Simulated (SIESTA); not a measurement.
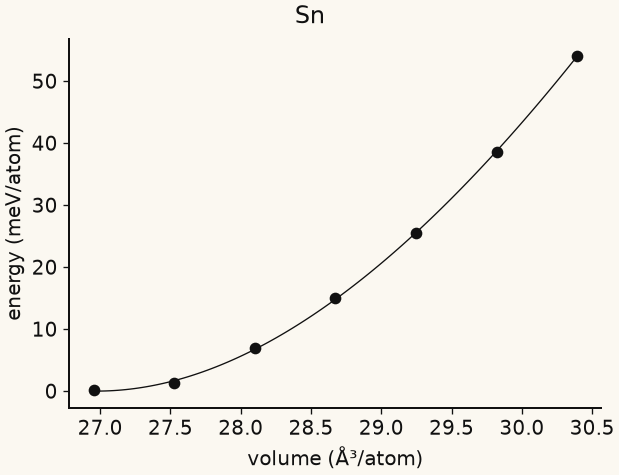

Plotted: energy against volume for Sn, space group Immm (No. 71).

Cell as given: a = 3.406 Å, b = 3.406 Å, c = 3.406 Å, α = 119.08°, β = 117.16°, γ = 93.29°; 1 atom.

Method: DFT in numerical atomic orbitals with pseudopotentials, no spin polarisation; energies at scaled volumes of the given cell, shape and fractions fixed, counted from the fit's minimum, third-order Birch-Murnaghan fit (SIESTA 5.4.2). Level: PBEsol.

k mesh 11×11×11; occupations Fermi–Dirac; smearing width 0.05 eV; potentials PseudoDojo 0.4 standard, converted to PSML, two zetas on semicore shells; program settings basis DZP, mesh cutoff 500 Ry.

Q: Give the fitted equation-of-state parameters.

A: A third-order Birch–Murnaghan fit gives V0 = 26.98 Å³/atom, B0 = 49.5 GPa and B′ = 4.4.

Keep in mind: the fit and the printed pressures may not fully agree, or the minimum may lie near the end of the range; mulliken charges mean little with such far-reaching orbitals; the atomic fractions, and in a volume scan the shape, are frozen while scaling, which makes layered, chain and framework solids too stiff.

The computed values:

```tsv
volume (Å³/atom)	energy (meV/atom)
26.95	0.14
27.53	1.27
28.10	7.01
28.67	14.93
29.25	25.45
29.82	38.57
30.39	54.09
```

Timing: the PBEsol equation of state behind this took 2.8 min on one thread of Arm Neoverse V2. The host was shared with other jobs.
